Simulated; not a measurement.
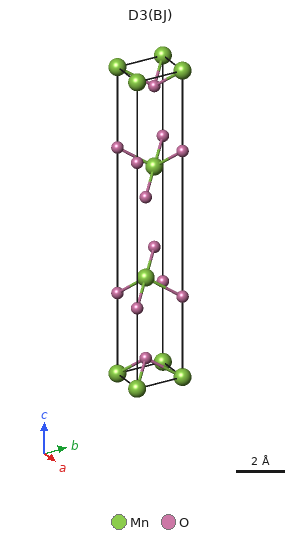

A crystal of MnO2 (set up in R-3m), relaxed (cell and atoms) with several dispersion corrections. The picture shows the result with D3(BJ). Style: ball-and-stick. Shown: the conventional cell (3 times the calculation's cell), slightly off an axis. Lengths and directions refer to the drawn axes.

Computed with an electronic-structure code: PBEsol, built-in PAW. Settings: plane-wave cutoff 420 eV; k-point mesh 11 × 11 × 11; occupations fermi-dirac; smearing width 0.05 eV; collinear spin; cell and atoms relaxed; force threshold 0.01 eV/Å.

| dispersion correction | volume (Å³/atom) | a (Å) | c (Å) |
| --- | --- | --- | --- |
| D3(BJ) | 10.370 | 2.836 | 13.403 |
| D4 | 10.439 | 2.837 | 13.477 |
| none | 11.515 | 2.841 | 14.823 |
| D3(BJ)-ATM | ? | ? | ? |

### Estimate the missing row from the others, and compare with the calculation.

With D3(BJ)-ATM the volume falls between D4 (10.439) and none (11.515). The calculation gives 10.451 Å³/atom (a = 2.837 Å, c = 13.499 Å). In order of volume: D3(BJ) < D4 < D3(BJ)-ATM < none; the spread is 11.0 %.

Whether another phase lies lower wasn't checked.

Limits of the set-up: only the magnetic order of this start and cell was tried (total moment 3.0 μB per cell).

Run times: 4 timed runs behind this (inputs of 3 atoms) took 47 s to 1.8 min of wall time each, on 2 threads of Arm Neoverse V2. For example: PBEsol+D4 cell relaxation, 47 s; PBEsol+D3(BJ) cell relaxation, 48 s; PBEsol cell relaxation, 1.8 min. This isn't a like-for-like benchmark. The hosts were shared, and the program was a development build.
